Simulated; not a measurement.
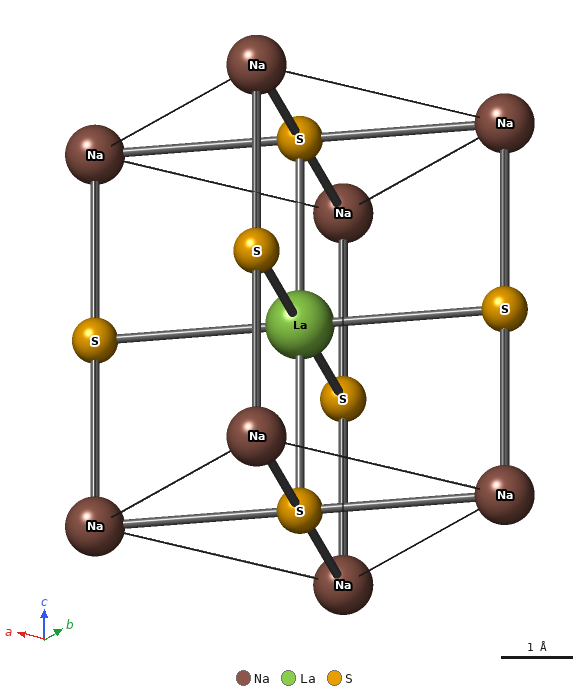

We look at a ball-and-stick model of the crystal from a general direction. The frame is the conventional unit cell; atoms at its boundary are shown with their periodic copies.

NaLaS₂, space group P4/mmm (No. 123), a = 4.20 Å, b = 4.20 Å, c = 5.65 Å, α = 90.00°, β = 90.00°, γ = 90.00°.

Electronic-structure method: DFT, r2SCAN, plane waves, PAW. Parameters: E_cut = 500 eV, a 6×6×4 grid in reciprocal space, no spin polarisation.

Question: Classify it as metallic or gapped, with the value.

Answer: A semiconductor at this level, with a gap of 1.13 eV, indirect; the smallest direct gap is 1.17 eV.

Question: Which way would the volume go on relaxing?

Answer: The computed pressure is 0.0 GPa, close to zero.

Starting structure: a structure listed in the Materials Project. Earlier steps of the study may have refined or changed the cell and positions. It was run through an electronic-structure code as a DFT input.

Timing: the r2SCAN single point behind this (4 atoms in its input) needed 6.2 s of wall time on 2 threads of Arm Neoverse V2, with a peak memory of 0.58 GiB. The host was shared with other jobs. The program was a development build.
